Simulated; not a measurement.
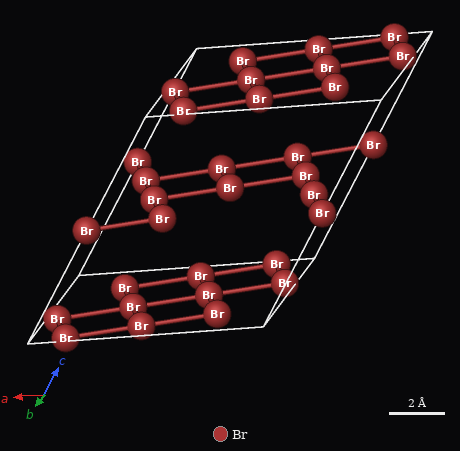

Starting structure of a defect cell of composition Br. The picture is a ball-and-stick view of the cell of the calculation (origin shifted), seen from a free direction.

Case: Br vacancy, atoms relaxed.

Method: DFT PBE+D3(BJ), scalar-relativistic, plane waves, PAW.

Input
```yaml
crystal:
  lattice:
    - [8.5299012124, 2.8433004041, 0.0]
    - [2.8433004041, -8.5299012124, 0.0]
    - [-5.6866008082, 2.8433004041, -7.1064215764]
  atoms:
    - { symbol: Br, position: [0.1, 0.7, 0.0] }
    - { symbol: Br, position: [0.55, 0.85, 0.5] }
    - { symbol: Br, position: [0.4, 0.8, 0.0] }
    - { symbol: Br, position: [0.85, 0.95, 0.5] }
    - { symbol: Br, position: [0.7, 0.9, 0.0] }
    - { symbol: Br, position: [0.05, 0.35, 0.5] }
    - { symbol: Br, position: [0.35, 0.45, 0.5] }
    - { symbol: Br, position: [0.2, 0.4, 0.0] }
    - { symbol: Br, position: [0.65, 0.55, 0.5] }
    - { symbol: Br, position: [0.5, 0.5, 0.0] }
    - { symbol: Br, position: [0.95, 0.65, 0.5] }
    - { symbol: Br, position: [0.8, 0.6, 0.0] }
    - { symbol: Br, position: [0.15, 0.05, 0.5] }
    - { symbol: Br, position: [0.0, 0.0, 0.0] }
    - { symbol: Br, position: [0.45, 0.15, 0.5] }
    - { symbol: Br, position: [0.3, 0.1, 0.0] }
    - { symbol: Br, position: [0.75, 0.25, 0.5] }
    - { symbol: Br, position: [0.6, 0.2, 0.0] }
    - { symbol: Br, position: [0.9, 0.3, 1.0] }
basis:
  ecutwfc: 420
kpoints:
  mp_grid: { grid: [4, 4, 4] }
hamiltonian:
  xc: pbe
  dispersion: d3bj
scf:
  occupations: { method: gaussian, width: 0.1 }
output:
  forces: true
  stress: true
  eigenvalues: true
  write_density: true
  write_potential: true
  elf: true
  volumetric_format: npy
relax:
  adjacent_minimum: "off"
  f_tol: 0.02
  max_steps: 50
```

Command:
```bash
dft run input.yaml --threads 4 --pin off --max-ram 9216MiB --backend cpu --events-out ev --progress --plain --runs-dir out
```

> What does the optimiser find from here?

After 6 accepted moves (8 points after the start) the energy has fallen by 1.175 eV per cell of the calculation. Largest force component: 0.94 eV/Å at the start, 0.016 eV/Å at the end. The line search rejected the trial step at point 4 of the run, counted from 0. 1 step only repeated the SCF at the same geometry. The largest moves, 0.37 Å, are those of Br2, Br7, Br11 and Br13. Br7 goes along [−2 1 0]. The cell doesn't change. Among the contacts that change: Br2–Br4 2.843 → 3.432 Å, Br13–Br15 2.843 → 2.457 Å, Br15–Br17 2.843 → 2.978 Å, Br2–Br15 2.843 → 2.782 Å. Bond angles that change, for instance: Br11–Br6–Br17 90.0° → 99.2°, Br7–Br6–Br17 180.0° → 171.5°. The run took 2.5 min on 4 threads of Arm Neoverse V1 (shared host), peak memory 1.7 GiB.

After the run, drawn alike:

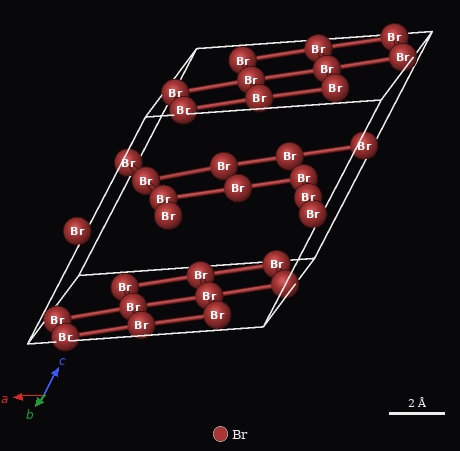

Limits of the set-up: the cell has an odd number of electrons but was run without spin polarisation.
